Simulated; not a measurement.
Geometry relaxation, with input and output: Ti₁₂HO₂₄ (charge +1) (part 4 of 4)

The same run, continued: Ti₁₂HO₂₄ (defect cell, 37 atoms in the cell, total charge +1); DFT, PBEsol, plane waves, PAW, no spin polarisation; cutoff 300 eV, 2×2×2 k-mesh, Gaussian smearing of 0.02 eV. The structure derives from a Materials Project entry. The settings are looser than a standard set-up, so the numbers are not reference values.

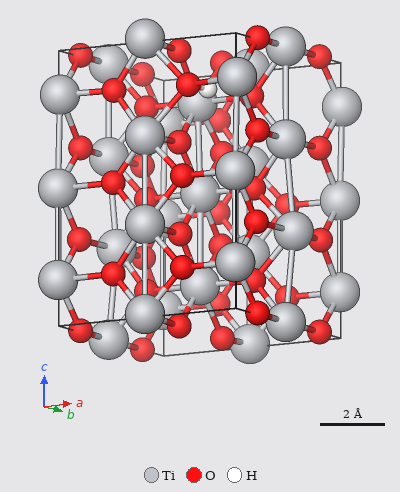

Figure 1. The geometry at step 11 of the log (ball-and-stick view of the cell of the calculation, seen at an oblique angle).

**Trajectory as extended XYZ, continued**
```
37
Lattice="-4.5912 -4.5912 0.0000 -4.5912 4.5912 0.0000 0.0000 0.0000 -8.8170" Properties=species:S:1:pos:R:3:forces:R:3 step=8 energy=-43211.04150
Ti   -2.2214    2.2527   -5.8738    0.1389   0.0025  -0.1283
Ti   -2.4071    2.3188   -2.9608   -0.1293  -0.0046   0.0260
Ti   -2.2229    2.2577   -8.8620    0.0951  -0.0071   0.1194
Ti   -2.2473   -2.2353   -5.8081   -0.0960  -0.0994  -0.0690
Ti   -2.2354   -2.3437   -2.9557    0.1443  -0.0961   0.0073
Ti   -2.2470   -2.2689   -8.9189   -0.1104  -0.0543   0.0325
Ti   -4.5900   -0.0401   -4.4323    0.0397  -0.1378  -0.0352
Ti   -4.5720   -0.0683   -1.4942    0.0708  -0.0690  -0.0575
Ti   -4.5722    0.1205   -7.3749   -0.0531   0.0753   0.0840
Ti    0.0170    0.0875   -4.4306   -0.0603   0.0819   0.1573
Ti   -0.0005    0.0894   -1.4888   -0.0643   0.0363  -0.2343
Ti    0.0099   -0.2420   -7.3726    0.1579   0.2866   0.0629
O    -5.9845   -1.4074   -4.4404    0.0287   0.0306  -0.0141
O    -5.9800   -1.4085   -1.4813    0.0165   0.0215  -0.0118
O    -5.8438   -1.5239   -7.3695   -0.1757   0.1054   0.0176
O    -1.4048   -1.3945   -4.4105   -0.0707  -0.0570  -0.0675
O    -1.3972   -1.4138   -1.4993   -0.0808  -0.0264   0.0624
O    -1.4175   -1.4638   -7.3718    0.0524   0.0834   0.0228
O    -0.9327    0.8465   -5.8801   -0.0072  -0.1119   0.0008
O    -0.8942    0.8959   -2.9585    0.1243  -0.0962   0.0042
O    -0.9443    0.8343   -8.8623    0.0164  -0.0622   0.0223
O    -5.5525    0.9031   -5.9189   -0.0250   0.0243  -0.0519
O    -5.5134    0.9033   -2.9724   -0.0524   0.0562   0.0560
O    -5.5695    0.8931   -8.8132   -0.0013   0.0260   0.0421
O    -3.6961    3.7066   -2.9652   -0.0076   0.0227   0.0139
O    -3.6555    3.7214   -0.0134   -0.0285  -0.0261   0.0801
O    -3.6686    3.7076   -5.9041   -0.0179   0.0089  -0.0944
O    -3.7132   -0.8855   -2.9595   -0.0917   0.0935  -0.0042
O    -3.6717   -0.8325   -0.0363   -0.0516   0.0051   0.0004
O    -3.6767   -0.8451   -5.8949   -0.0205   0.0432   0.0549
O    -3.2054    1.4087   -4.4253    0.0057   0.0442  -0.0080
O    -3.2151    1.4237   -1.4956    0.0145   0.0091   0.0043
O    -3.2205    1.4335   -7.3716   -0.0419   0.0411  -0.0001
O    -3.2056   -3.1635   -4.4338   -0.0051   0.0133  -0.0010
O    -3.2114   -3.1651   -1.4892   -0.0136   0.0053  -0.0156
O    -3.4941   -3.0232   -7.3686    0.3088  -0.1485   0.0865
H    -4.2887   -2.4121   -7.2948   -0.0088  -0.1196  -0.1651
37
Lattice="-4.5912 -4.5912 0.0000 -4.5912 4.5912 0.0000 0.0000 0.0000 -8.8170" Properties=species:S:1:pos:R:3:forces:R:3 step=9 energy=-43211.07146
Ti   -2.2074    2.2529   -5.8786   -0.0044   0.0035  -0.0265
Ti   -2.4250    2.3238   -2.9590   -0.1251  -0.0704   0.0268
Ti   -2.2123    2.2575   -8.8560   -0.0247   0.0135   0.0090
Ti   -2.2530   -2.2391   -5.8131    0.0832   0.0810  -0.0246
Ti   -2.2263   -2.3565   -2.9529    0.1128  -0.0278  -0.0053
Ti   -2.2491   -2.2759   -8.9130    0.0573   0.1236   0.0181
Ti   -4.5898   -0.0494   -4.4348    0.0742  -0.1091   0.0496
Ti   -4.5706   -0.0762   -1.4926    0.1006  -0.0758  -0.0098
Ti   -4.5787    0.1341   -7.3687    0.0341   0.0610  -0.0214
Ti    0.0117    0.0946   -4.4242   -0.0274  -0.0162  -0.0017
Ti   -0.0066    0.0951   -1.4953   -0.0232  -0.0539  -0.0043
Ti    0.0344   -0.2304   -7.3691   -0.0797  -0.0815  -0.0091
O    -5.9830   -1.4050   -4.4444    0.0306   0.0244   0.0428
O    -5.9797   -1.4072   -1.4774   -0.0075   0.0071  -0.0598
O    -5.8440   -1.5190   -7.3706   -0.1383   0.0416   0.0429
O    -1.4119   -1.4038   -4.4119   -0.0112   0.0186  -0.0872
O    -1.4072   -1.4180   -1.4934   -0.0024   0.0474   0.0059
O    -1.4128   -1.4508   -7.3699   -0.0549  -0.0124   0.0294
O    -0.9321    0.8417   -5.8774   -0.0128   0.0024  -0.0215
O    -0.8913    0.8908   -2.9577    0.0045   0.0022  -0.0153
O    -0.9385    0.8384   -8.8615   -0.0123  -0.0099   0.0200
O    -5.5597    0.9062   -5.9221   -0.0194  -0.0012  -0.0151
O    -5.5182    0.9040   -2.9691   -0.0225   0.0317   0.0404
O    -5.5727    0.8970   -8.8066    0.0083  -0.0013   0.0116
O    -3.6995    3.7082   -2.9636    0.0040  -0.0111   0.0086
O    -3.6502    3.7253   -0.0086   -0.0028  -0.0636  -0.0139
O    -3.6607    3.7155   -5.9072    0.0336  -0.0383   0.0226
O    -3.7212   -0.8828   -2.9589   -0.0549   0.0724  -0.0296
O    -3.6824   -0.8365   -0.0330   -0.0248   0.0050   0.0221
O    -3.6826   -0.8390   -5.8914    0.0055  -0.0398   0.0006
O    -3.2066    1.4152   -4.4263    0.0123   0.0335   0.0173
O    -3.2162    1.4257   -1.4934    0.0354   0.0153  -0.0289
O    -3.2252    1.4415   -7.3685    0.0040   0.0049  -0.0066
O    -3.2101   -3.1669   -4.4337   -0.0399   0.0154  -0.0092
O    -3.2146   -3.1714   -1.4886   -0.0266   0.0218  -0.0175
O    -3.4729   -3.0384   -7.3763    0.0022   0.0813   0.1403
H    -4.2800   -2.4338   -7.3345    0.1131  -0.0955  -0.1006
37
Lattice="-4.5912 -4.5912 0.0000 -4.5912 4.5912 0.0000 0.0000 0.0000 -8.8170" Properties=species:S:1:pos:R:3:forces:R:3 step=10 energy=-43211.09480
Ti   -2.2085    2.2732   -5.8828   -0.0105  -0.0040   0.0249
Ti   -2.4786    2.2996   -2.9585    0.0448  -0.0038  -0.0173
Ti   -2.2047    2.2798   -8.8536   -0.0120  -0.0032  -0.0010
Ti   -2.2202   -2.2693   -5.8121   -0.0147  -0.0152  -0.0811
Ti   -2.2061   -2.3720   -2.9576   -0.0030   0.0432  -0.0070
Ti   -2.2200   -2.2771   -8.9212   -0.0210  -0.0024   0.0795
Ti   -4.5842   -0.0961   -4.4336    0.0006  -0.0046   0.0293
Ti   -4.5752   -0.0972   -1.4857   -0.0003   0.0016  -0.0326
Ti   -4.5472    0.1307   -7.3668   -0.0257   0.0868   0.0040
Ti   -0.0033    0.1099   -4.4268   -0.0042  -0.0161   0.0623
Ti   -0.0087    0.1088   -1.4919    0.0018  -0.0124  -0.0636
Ti    0.0288   -0.2415   -7.3678   -0.0371   0.0022   0.0024
O    -5.9885   -1.3967   -4.4392    0.0043  -0.0224   0.0062
O    -5.9897   -1.3979   -1.4801    0.0240  -0.0036  -0.0067
O    -5.9005   -1.4685   -7.3679   -0.0477  -0.0874   0.0038
O    -1.4202   -1.3920   -4.4187    0.0433   0.0342   0.0349
O    -1.4196   -1.3935   -1.4968    0.0339   0.0281  -0.0309
O    -1.4305   -1.4381   -7.3676    0.0431   0.0747  -0.0018
O    -0.9241    0.8573   -5.8886   -0.0245   0.0258  -0.0067
O    -0.8933    0.8968   -2.9588   -0.0192   0.0286  -0.0022
O    -0.9230    0.8578   -8.8471   -0.0307   0.0241   0.0139
O    -5.5576    0.9218   -5.9213    0.0985  -0.1160  -0.0140
O    -5.5155    0.9109   -2.9590    0.0792  -0.0618   0.0032
O    -5.5588    0.9195   -8.8124    0.1010  -0.1103   0.0082
O    -3.7129    3.7080   -2.9600   -0.0028  -0.0040   0.0036
O    -3.6713    3.7051   -0.0162   -0.0114  -0.0062  -0.0014
O    -3.6722    3.7053   -5.9006   -0.0131  -0.0036  -0.0058
O    -3.7242   -0.8801   -2.9598   -0.0419   0.0261   0.0110
O    -3.7010   -0.8505   -0.0167   -0.0408   0.0381   0.0149
O    -3.6995   -0.8492   -5.9004   -0.0508   0.0343  -0.0224
O    -3.2104    1.4145   -4.4291   -0.0018   0.0034  -0.0329
O    -3.2102    1.4138   -1.4891   -0.0176  -0.0087   0.0349
O    -3.2182    1.4379   -7.3668   -0.0032  -0.0192  -0.0059
O    -3.2101   -3.1648   -4.4302   -0.0409  -0.0019   0.0206
O    -3.2106   -3.1659   -1.4879   -0.0357   0.0027  -0.0181
O    -3.4314   -3.0700   -7.3666   -0.0314   0.0740  -0.0004
H    -4.2247   -2.4631   -7.3641    0.0675  -0.0215  -0.0058
37
Lattice="-4.5912 -4.5912 0.0000 -4.5912 4.5912 0.0000 0.0000 0.0000 -8.8170" Properties=species:S:1:pos:R:3:forces:R:3 step=11 energy=-43211.09889
Ti   -2.2110    2.2712   -5.8808    0.0014   0.0057   0.0070
Ti   -2.4703    2.2951   -2.9580   -0.0028  -0.0088   0.0018
Ti   -2.2067    2.2790   -8.8524    0.0038   0.0098  -0.0084
Ti   -2.2237   -2.2714   -5.8152    0.0070   0.0018   0.0120
Ti   -2.1980   -2.3691   -2.9586   -0.0013  -0.0037   0.0029
Ti   -2.2232   -2.2740   -8.9192    0.0033   0.0029  -0.0144
Ti   -4.5811   -0.1007   -4.4334    0.0020  -0.0070   0.0235
Ti   -4.5739   -0.0975   -1.4859   -0.0018  -0.0073  -0.0167
Ti   -4.5534    0.1380   -7.3673   -0.0097   0.0217  -0.0055
Ti    0.0004    0.1062   -4.4241   -0.0032   0.0046   0.0080
Ti   -0.0032    0.1076   -1.4941   -0.0012   0.0056  -0.0032
Ti    0.0235   -0.2351   -7.3675    0.0057   0.0183  -0.0040
O    -5.9889   -1.4010   -4.4366    0.0082  -0.0008   0.0042
O    -5.9887   -1.4009   -1.4816    0.0067  -0.0013  -0.0039
O    -5.9065   -1.4769   -7.3672    0.0050  -0.0124  -0.0032
O    -1.4157   -1.3932   -4.4201    0.0020  -0.0034  -0.0098
O    -1.4152   -1.3939   -1.4970    0.0006  -0.0029   0.0061
O    -1.4265   -1.4348   -7.3672   -0.0012   0.0027   0.0006
O    -0.9257    0.8598   -5.8862    0.0012  -0.0002  -0.0048
O    -0.8954    0.8978   -2.9588   -0.0042   0.0021  -0.0024
O    -0.9259    0.8597   -8.8487    0.0032   0.0005   0.0077
O    -5.5589    0.9118   -5.9221    0.0057   0.0000   0.0087
O    -5.5103    0.9070   -2.9594    0.0003   0.0048   0.0002
O    -5.5595    0.9119   -8.8120    0.0107  -0.0043  -0.0073
O    -3.7112    3.7084   -2.9592   -0.0078   0.0053  -0.0009
O    -3.6729    3.7098   -0.0149   -0.0066  -0.0032  -0.0023
O    -3.6736    3.7098   -5.9023   -0.0044  -0.0035   0.0041
O    -3.7227   -0.8808   -2.9591   -0.0004  -0.0031  -0.0019
O    -3.7016   -0.8515   -0.0155    0.0024   0.0044  -0.0016
O    -3.7016   -0.8520   -5.9025    0.0023   0.0042   0.0053
O    -3.2128    1.4145   -4.4305   -0.0056  -0.0061   0.0016
O    -3.2136    1.4142   -1.4873   -0.0056  -0.0056  -0.0041
O    -3.2234    1.4375   -7.3671   -0.0069  -0.0163   0.0021
O    -3.2110   -3.1627   -4.4283    0.0022   0.0090  -0.0033
O    -3.2113   -3.1627   -1.4895    0.0035   0.0091   0.0022
O    -3.4291   -3.0589   -7.3674   -0.0345  -0.0374   0.0010
H    -4.2230   -2.4548   -7.3666    0.0199   0.0151  -0.0012
37
Lattice="-4.5912 -4.5912 0.0000 -4.5912 4.5912 0.0000 0.0000 0.0000 -8.8170" Properties=species:S:1:pos:R:3:forces:R:3 step=12 energy=-43211.09934
Ti   -2.2105    2.2732   -5.8805   -0.0022  -0.0011   0.0034
Ti   -2.4736    2.2932   -2.9581    0.0047  -0.0006  -0.0015
Ti   -2.2054    2.2827   -8.8530   -0.0044  -0.0006   0.0006
Ti   -2.2242   -2.2677   -5.8145   -0.0036  -0.0043  -0.0126
Ti   -2.1975   -2.3727   -2.9588    0.0024  -0.0048  -0.0024
Ti   -2.2242   -2.2698   -8.9205   -0.0016  -0.0023   0.0147
Ti   -4.5792   -0.1033   -4.4327   -0.0014  -0.0046  -0.0045
Ti   -4.5720   -0.0989   -1.4860   -0.0001  -0.0023   0.0029
Ti   -4.5571    0.1456   -7.3673   -0.0015   0.0046   0.0021
Ti   -0.0002    0.1069   -4.4234    0.0001   0.0001   0.0008
Ti   -0.0039    0.1088   -1.4936   -0.0009  -0.0003  -0.0019
Ti    0.0234   -0.2321   -7.3672    0.0045  -0.0044   0.0007
O    -5.9885   -1.4028   -4.4359   -0.0005  -0.0009   0.0007
O    -5.9884   -1.4023   -1.4822   -0.0004  -0.0008  -0.0014
O    -5.9063   -1.4777   -7.3675   -0.0013  -0.0058  -0.0010
O    -1.4142   -1.3944   -4.4200    0.0026   0.0019   0.0053
O    -1.4141   -1.3947   -1.4976    0.0022   0.0024  -0.0031
O    -1.4266   -1.4351   -7.3673   -0.0013   0.0024  -0.0006
O    -0.9266    0.8593   -5.8856   -0.0012   0.0031  -0.0037
O    -0.8965    0.8974   -2.9589   -0.0011   0.0021   0.0007
O    -0.9265    0.8598   -8.8487   -0.0001   0.0014   0.0017
O    -5.5587    0.9115   -5.9210    0.0067  -0.0041   0.0021
O    -5.5097    0.9049   -2.9591   -0.0036   0.0064   0.0001
O    -5.5586    0.9117   -8.8133    0.0065  -0.0043  -0.0036
O    -3.7118    3.7090   -2.9591   -0.0012   0.0002   0.0002
O    -3.6739    3.7093   -0.0147   -0.0015  -0.0006  -0.0021
O    -3.6742    3.7093   -5.9024   -0.0019  -0.0001   0.0003
O    -3.7218   -0.8832   -2.9591    0.0009   0.0006   0.0008
O    -3.7005   -0.8526   -0.0155   -0.0016   0.0032  -0.0038
O    -3.7007   -0.8530   -5.9021   -0.0028   0.0039   0.0033
O    -3.2140    1.4130   -4.4303    0.0004   0.0027  -0.0016
O    -3.2146    1.4126   -1.4879    0.0000   0.0022   0.0025
O    -3.2234    1.4369   -7.3668   -0.0041  -0.0059  -0.0006
O    -3.2109   -3.1624   -4.4287    0.0015   0.0028   0.0035
O    -3.2110   -3.1624   -1.4891    0.0015   0.0023  -0.0023
O    -3.4305   -3.0617   -7.3675   -0.0009  -0.0035   0.0001
H    -4.2194   -2.4514   -7.3674    0.0053   0.0089   0.0005
37
Lattice="-4.5912 -4.5912 0.0000 -4.5912 4.5912 0.0000 0.0000 0.0000 -8.8170" Properties=species:S:1:pos:R:3:forces:R:3 step=13 energy=-43211.09936
Ti   -2.2202    2.2550   -5.8783   -0.0012  -0.0034   0.0073
Ti   -2.4736    2.2932   -2.9555    0.0080   0.0029  -0.0073
Ti   -2.1957    2.3009   -8.8508   -0.0139  -0.0034   0.0107
Ti   -2.2241   -2.2637   -5.8152   -0.0085  -0.0073  -0.0085
Ti   -2.1975   -2.3727   -2.9586    0.0021  -0.0047  -0.0114
Ti   -2.2242   -2.2738   -8.9213    0.0010   0.0024   0.0183
Ti   -4.5932   -0.1118   -4.4348    0.0001  -0.0047  -0.0055
Ti   -4.5580   -0.0905   -1.4881    0.0041   0.0044  -0.0026
Ti   -4.5571    0.1456   -7.3674   -0.0016   0.0029   0.0099
Ti    0.0069    0.1033   -4.4224    0.0018   0.0010  -0.0043
Ti   -0.0110    0.1125   -1.4926   -0.0027  -0.0007  -0.0012
Ti    0.0234   -0.2321   -7.3667    0.0042  -0.0039   0.0035
O    -5.9888   -1.4036   -4.4369   -0.0051  -0.0048   0.0039
O    -5.9882   -1.4015   -1.4832   -0.0031  -0.0027  -0.0082
O    -5.9063   -1.4777   -7.3684    0.0053   0.0013  -0.0036
O    -1.4145   -1.3939   -4.4200    0.0037   0.0013   0.0096
O    -1.4138   -1.3951   -1.4976    0.0017   0.0037   0.0012
O    -1.4266   -1.4351   -7.3672   -0.0010   0.0026  -0.0031
O    -0.9268    0.8582   -5.8851   -0.0029   0.0053  -0.0074
O    -0.8965    0.8974   -2.9592   -0.0036   0.0038   0.0034
O    -0.9264    0.8608   -8.8482    0.0022  -0.0026  -0.0019
O    -5.5589    0.9110   -5.9204    0.0073  -0.0046  -0.0015
O    -5.5097    0.9049   -2.9604   -0.0036   0.0058   0.0005
O    -5.5584    0.9122   -8.8128    0.0064  -0.0056  -0.0059
O    -3.7118    3.7090   -2.9602    0.0013  -0.0029   0.0013
O    -3.6733    3.7094   -0.0137   -0.0004  -0.0015  -0.0058
O    -3.6748    3.7093   -5.9014   -0.0024   0.0006  -0.0027
O    -3.7218   -0.8832   -2.9600    0.0015   0.0003   0.0037
O    -3.7003   -0.8518   -0.0156    0.0007   0.0019  -0.0034
O    -3.7010   -0.8538   -5.9022   -0.0049   0.0050   0.0009
O    -3.2128    1.4139   -4.4313   -0.0002   0.0026   0.0040
O    -3.2158    1.4118   -1.4890   -0.0005   0.0014   0.0015
O    -3.2234    1.4369   -7.3647   -0.0035  -0.0056  -0.0037
O    -3.2107   -3.1624   -4.4291    0.0014   0.0032   0.0056
O    -3.2111   -3.1623   -1.4895    0.0013   0.0009  -0.0001
O    -3.4305   -3.0617   -7.3680   -0.0009  -0.0035   0.0003
H    -4.2194   -2.4514   -7.3675    0.0060   0.0085   0.0024
```

**Summary**

| quantity | value |
| --- | --- |
| outcome | converged |
| electrons treated | 288 |
| free energy | −43211.0994 eV |
| Fermi energy | 10.092 eV |
| gap on the k-point mesh | 2.53 eV |
| final volume | 371.72 Å³ |
| largest force (length of the vector) at the end | 0.019 eV/Å |
| wall time | 66 s (CPU time 7.6 min) |
| peak memory | 1.2 GiB |

**Remarks**

Settings noted for this run: basis.ecutwfc set to 300 eV (from 420). These settings are looser than, or depart from, a standard set-up, so the numbers are not reference values for this system. Warnings of the run: the cutoff is below the recommended one.

Hardware used: 8 threads of Intel Xeon Platinum 8259CL (Skylake/Cascade Lake). The host was shared with other jobs. The program was a development build.
